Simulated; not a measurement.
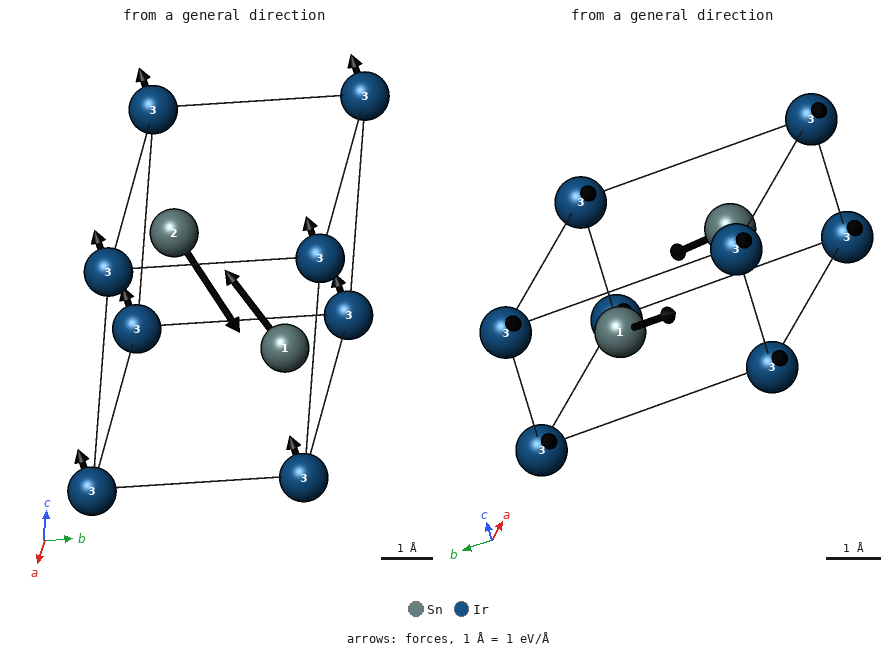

The image is a spheres-only drawing of a crystal, viewed from two general directions. The cell (the run's own, in a reduced setting) is outlined; an atom on or near a face, edge or corner is repeated at each equivalent position. The arrows are the computed forces on the atoms.

System: Sn2Ir. Run with an electronic-structure code, DFT PBE, scalar-relativistic, plane waves, PAW and these settings: plane waves up to 420 eV, k-points about 0.17 Å⁻¹ apart, Gaussian smearing of 0.1 eV, no spin polarisation.

> Would an optimiser stop at this geometry?

No. The atoms still feel forces of up to about 1.9 eV/Å, far above a usual threshold of 0.01 to 0.03 eV/Å.

> Name the atom under the greatest force.

Sn2, about 1.9 eV/Å.

It derives from a structure as deposited in the Crystallography Open Database. The cell was then strained or its atoms displaced on purpose. It was run through an electronic-structure code as a DFT input.

Timing: the PBE single point behind this (3 atoms in its input) took 2.1 min of wall time on one thread (processor not recorded). Command: `dft run input.yaml --threads 1 --pin off --max-ram 1331MiB --backend cpu --events-out ev --progress --plain --runs-dir out`. The program was a development build.
